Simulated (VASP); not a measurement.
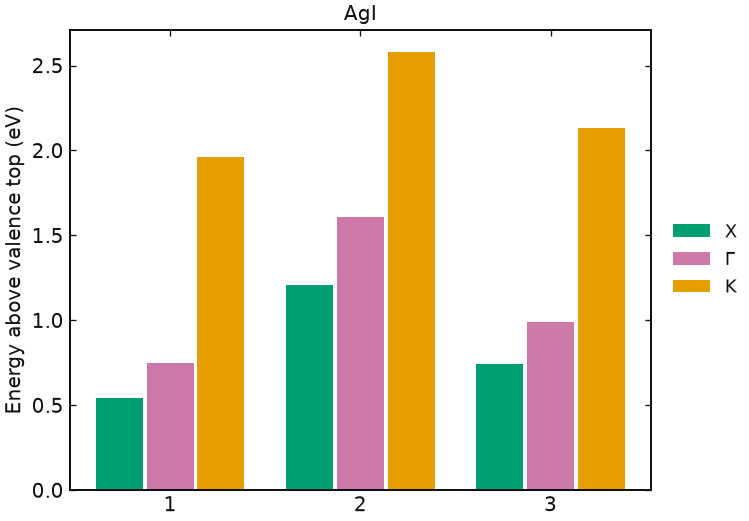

Lowest conduction level at each named k point, counted from the valence-band top at L, by several methods on one cell of rocksalt AgI, space group Fm-3m, 2 atoms in the primitive cell; cubic a = 6.169 Å. All runs are without spin-orbit coupling and carry no moments.

> Which column is which method? They are r2SCAN, PBE and LDA.

1 is LDA; 2 is r2SCAN; 3 is PBE.

| method | program | X (eV) | Γ (eV) | K (eV) |
| --- | --- | --- | --- | --- |
| LDA | VASP | 0.54 | 0.75 | 1.96 |
| PBE | VASP | 0.74 | 0.99 | 2.13 |
| r2SCAN | VASP | 1.21 | 1.61 | 2.58 |

> Does r2SCAN shift these levels rigidly from PBE?

The shifts are +0.47 eV at X, +0.62 eV at Γ and +0.45 eV at K, and at points that aren't plotted +0.50 eV (L) and +0.42 eV (W): over the named points that both runs hold, a spread of 0.20 eV on a mean of 0.49 eV, so one shift doesn't describe them.

Settings. LDA: VASP PAW LDA potentials, release 64 (I, Ag), 8×8×8 k mesh, 520 eV cutoff, Fermi-Dirac smearing of 0.05 eV (VASP 6.6.1). PBE: VASP PAW PBE potentials, release 64 (I, Ag), 8×8×8 k mesh, 520 eV cutoff, Fermi-Dirac smearing of 0.05 eV (VASP 6.6.1). r2SCAN: VASP PAW PBE potentials, release 64 (I, Ag), 8×8×8 k mesh, 520 eV cutoff, Fermi-Dirac smearing of 0.05 eV (VASP 6.6.1).

These are three of the 4 methods that were run on this cell. Spin-orbit coupling is left out, which matters for I. LDA, GGA and most meta-GGA functionals understate gaps. The usual form of AgI is wurtzite or zincblende. The cell was derived from a database entry in an earlier step, so it needn't be the measured one. r2SCAN: the PAW data sets were made with another functional.

Wall-clock times with 2 atoms in the input: LDA single point, 8.8 s; PBE single point, 14 s; r2SCAN single point, 55 s. They ran on one MPI rank of Intel Xeon 6975P-C (Granite Rapids). Launch command: `mpirun -np 1 vasp_std > vasp.out`. Each time covers all that its run computed. The hosts were shared with other jobs, which can slow a run.
